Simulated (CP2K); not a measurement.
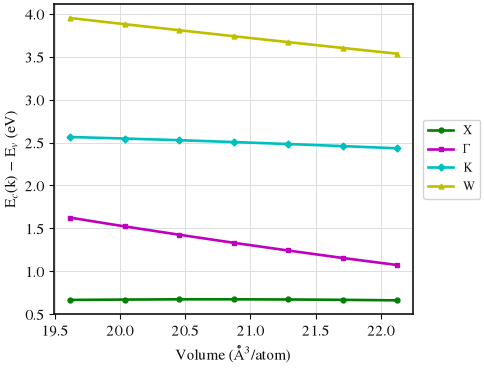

Lowest conduction level at each named k point, counted from the valence-band top at L.

System: rocksalt CdS, space group Fm-3m, 2 atoms in the primitive cell. The cell is scaled uniformly. Computed with CP2K 2026.2: r2SCAN, POTENTIAL_UZH Cd GTH-SCAN-q12, S GTH-SCAN-q6; TZVP-MOLOPT-SCAN-GTH basis, no spin polarisation, no spin-orbit coupling, 8×8×8 k mesh.

> How does each level move from 19.62 Å³/atom to 22.12 Å³/atom?

X stays within 0.01 eV, Γ falls by 0.55 eV, K falls by 0.14 eV and W falls by 0.41 eV.

> Which of these conduction levels is lowest, and does that change?

The lowest is the one at X, over the whole range, so among these points the gap stays indirect.

> What are the deformation potentials dE/d ln V?

Straight lines against ln V have slopes of 0.0 eV at X, −4.6 eV at Γ, −1.1 eV at K and −3.5 eV at W.

The values:
| volume | X (eV) | Γ (eV) | K (eV) | W (eV) |
| --- | --- | --- | --- | --- |
| 19.62 Å³/atom | 0.67 | 1.62 | 2.57 | 3.95 |
| 20.04 Å³/atom | 0.67 | 1.52 | 2.55 | 3.88 |
| 20.45 Å³/atom | 0.67 | 1.43 | 2.53 | 3.81 |
| 20.87 Å³/atom | 0.67 | 1.33 | 2.51 | 3.74 |
| 21.29 Å³/atom | 0.67 | 1.24 | 2.48 | 3.67 |
| 21.71 Å³/atom | 0.67 | 1.16 | 2.46 | 3.60 |
| 22.12 Å³/atom | 0.66 | 1.07 | 2.43 | 3.54 |

The basis of atomic orbitals isn't converged, which shifts gaps and empty levels. LDA, GGA and most meta-GGA functionals understate gaps. The usual form of CdS is wurtzite or zincblende.

Run times: 7 timed runs behind this (r2SCAN single point; inputs of 2 atoms) took 1.9 to 2.7 min of wall time each (median 2.3 min), on one thread of AMD EPYC 7R43 (Zen 3). Launch command: `OMP_NUM_THREADS=1 cp2k.psmp -i cds_eos.inp -o cds_eos.out`. The hosts were shared with other jobs.
